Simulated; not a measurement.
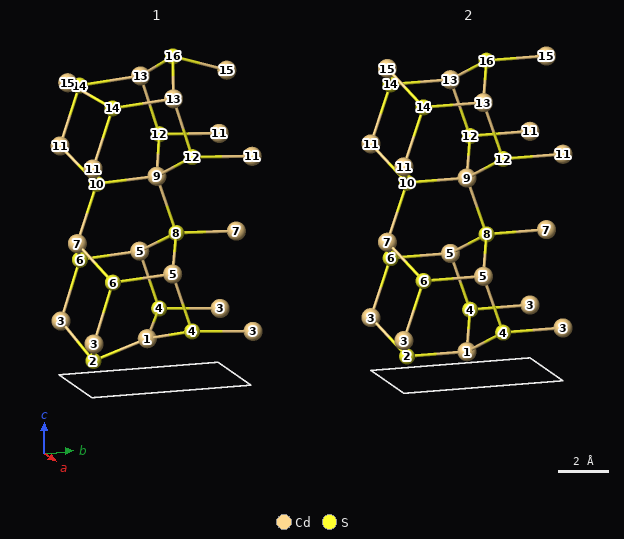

Two geometries of a slab of composition CdS (cut from the P6_3mc phase), drawn at one scale. One is the start of a relaxation, the other its converged end. Style: ball-and-stick. Shown: the cell of the calculation, outlined in the plane, without the vacuum (origin shifted), slightly off an axis.

These are results of DFT PBE, scalar-relativistic, plane waves, PAW, not measurements. Set-up: plane-wave cutoff 420 eV; k-point mesh 6 × 4 × 1; occupations gaussian; smearing width 0.05 eV; no spin polarisation; dipole correction; atoms relaxed in a fixed cell; force threshold 0.02 eV/Å; at most 60 steps.

### Which of the two is the end point?

Structure 1 is the relaxed one. Case: (1 0 0) slab, atoms relaxed. The slab is the (1 0 0) face of CdS. The largest moves relative to the structure's centre, 0.66 Å, are those of Cd1 and Cd15. Cd1 goes at 30° to the normal (+c side). Largest moves by element: Cd 0.66 Å, S 0.20 Å. The cell stays as it was. Some distances before and after: Cd15–S16 2.572 → 2.432 Å, Cd3–S6 2.566 → 2.631 Å, Cd13–S14 2.572 → 2.624 Å, Cd1–S4 2.566 → 2.523 Å. Bond angles that change, for instance: Cd1–S4–Cd5 109.7° → 96.0°, S2–Cd1–S4 109.2° → 122.9°, Cd13–S16–Cd15 109.2° → 96.0°. The energy falls by 0.876 eV per cell of the calculation in 6 geometry steps. The largest force component goes from 0.92 to 0.0054 eV/Å.

Run time: the PBE relaxation behind this (16 atoms in its input) took 1.8 min of wall time on 4 threads of Intel Xeon 6975P-C (Granite Rapids), with a peak memory of 2.4 GiB. Launch command: `dft run input.yaml --threads 4 --pin off --max-ram 8192MiB --backend cpu --events-out ev --progress --plain --runs-dir out`. The host was shared, so the time is rough. The program was a development build.
